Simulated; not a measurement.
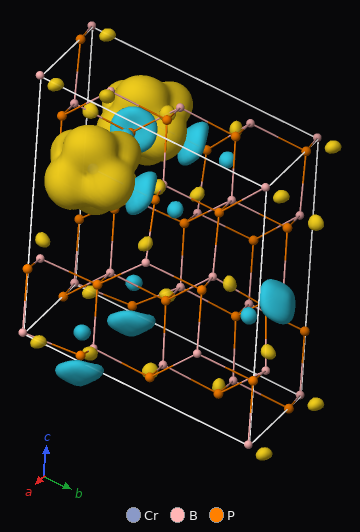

The picture shows: CrB₁₅P₁₆ (cell with a defect). Isosurfaces of the spin density (up minus down) at +0.008 (yellow) and −0.008 e/Å³ (cyan), seen slightly off an axis. Sticks mark near contacts.

Spin-polarised.

Method: DFT PBE, scalar-relativistic, plane waves, PAW.

The density is the valence pseudo-density of a PAW calculation; it isn't the true density close to the nuclei.

### Which atoms carry the moments, and with what signs?

The spin density sits on Cr: +0.9 μB in one cell of 32 atoms: a single local moment. The cell of the calculation (32 atoms) carries 1.0 μB of net spin moment.

Run time: a run of the PBE relaxation behind this (32 atoms in its input) needed 22 s (wall time) on 4 threads of Arm Neoverse V1, with a peak memory of 1.1 GiB. The host was shared, so the time is rough. The program was a development build.
